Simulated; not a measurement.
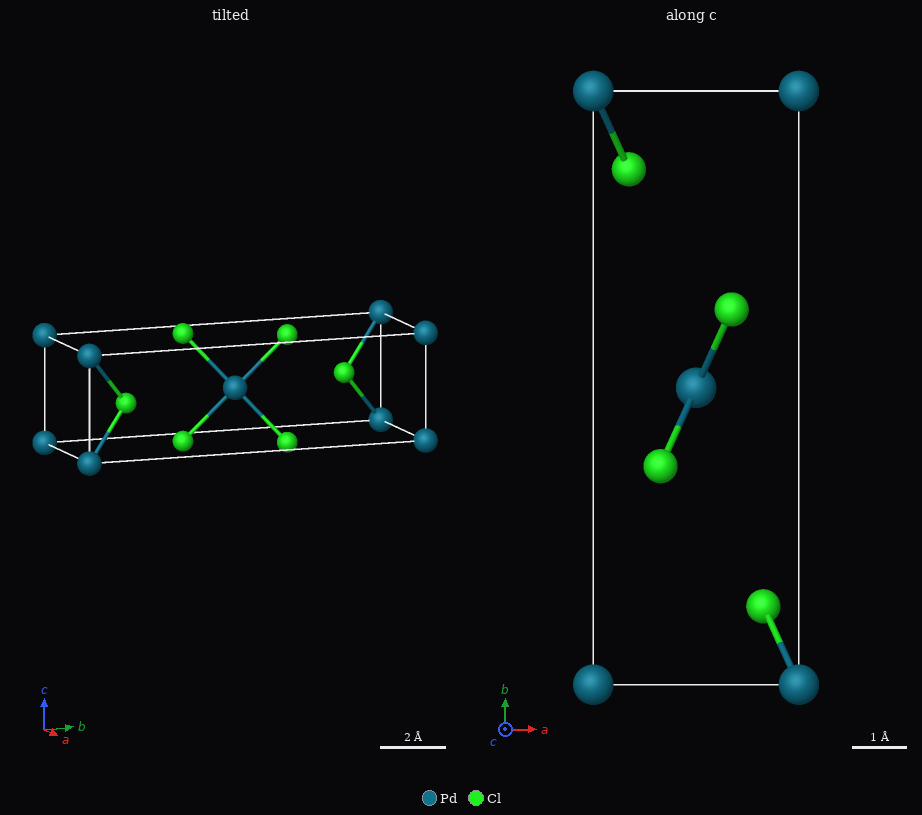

This ball-and-stick model is shown slightly off an axis and along the c axis. The lines enclose the conventional unit cell; boundary atoms appear with their images. Cell: a = 3.87 Å, b = 11.18 Å, c = 3.39 Å, α = 90.00°, β = 90.00°, γ = 90.00°.

The model is a structure as deposited in the Crystallography Open Database, scaled to 104.9 % of the listed volume; its atoms and cell weren't optimised. A calculation with the program used it as input.

Question: Notes on the structure:

Answer: Chemical formula PdCl2. The atoms follow space group Pnnm (No. 58); the Bravais lattice is primitive orthorhombic. There are 6 atoms in the cell: 2 Pd, 4 Cl. Pd bonds to four Cl in a square planar arrangement at about 2.3 Å. The coordination shell of Cl holds two Pd in a bent arrangement at about 2.3 Å. The bonds build PdCl2 chains along [001].

The calculation: unnamed code, DFT, PAW plane waves, r2SCAN, with a kinetic-energy cutoff of 500 eV, k-points about 0.23 Å⁻¹ apart, Fermi-Dirac smearing of 0.025 eV, no spin polarisation.

Question: Is the electronic structure metallic or gapped?

Answer: A semiconductor at this level, with a gap of 0.99 eV on the k-mesh.

Question: Give the Bader charge of each element.

Answer: Pd +0.70 e; Cl -0.35 e.

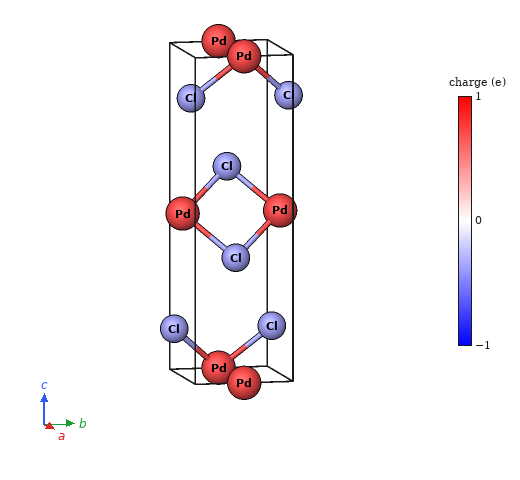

The atoms coloured by those charges. The run's cell of 6 atoms is drawn, so axes and origin can differ from the first picture.

Question: Is this the optimised geometry for these settings?

Answer: No. The largest force is 0.44 eV/Å, on Cl. The pressure is -1.9 GPa, so the cell would contract. The stress isn't hydrostatic: its largest component is 2.6 GPa in size.

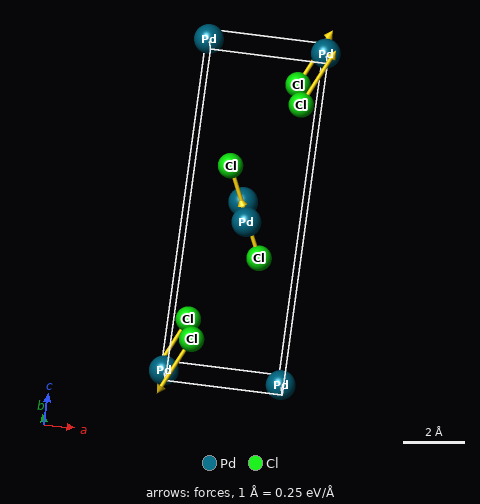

The forces as arrows. The run's cell of 6 atoms is drawn, so axes and origin can differ from the first picture.

Run time: the run behind this (6 atoms in its input) needed 83 s on one thread (processor not recorded). The program was a development build.
